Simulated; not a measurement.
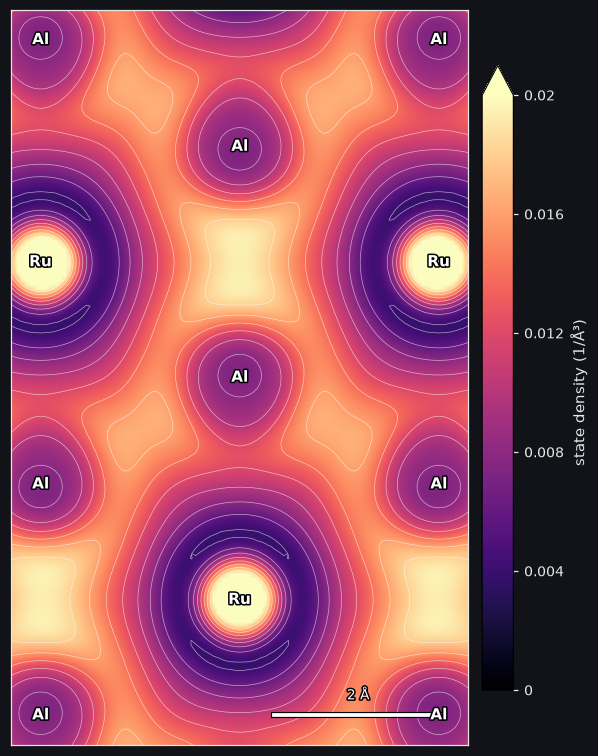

The picture shows: Al2Ru. Density of the Kohn–Sham states from −11.1 to −7.4 eV about the Fermi level (the lower third of the occupied valence band), scaled to one electron a cell: a map on the (001) plane of the conventional cell.

Space group Fddd; the calculation finds a residual pressure of about 4 GPa at this fixed cell. The cell comes from a database of computed structures, not from a measurement.

Method: DFT PBE, scalar-relativistic, plane waves, PAW.

In a PAW calculation such maps are meaningful between the atoms, not at the nuclei.

Q: Which atoms and orbitals make up these states?

A: Projected on a minimal set of atomic orbitals (Löwdin), they are Al 3p (45 %), Al 3s (35 %) and Ru 5s (10 %). At the bottom of an sp band the diffuse p orbitals of such a set take a share of s-like charge between the atoms, so the p share there is overstated.
In space (atomic cells sized by Bader volumes) the density divides as Ru about 55 % and Al about 45 %. The two measures disagree here: the projection uses a minimal set of atomic orbitals, while the spatial cells share out diffuse density by volume.

Of two timed runs behind this (inputs of 6 atoms), the shorter took 25 s of wall time and the longer 79 s, on 2 threads of Arm Neoverse N1. Launch command: `dft run input.yaml --threads 2 --pin off --max-ram 4096MiB --backend cpu --events-out ev --progress --plain --runs-dir out`. The hosts were shared with other jobs. The program was a development build.
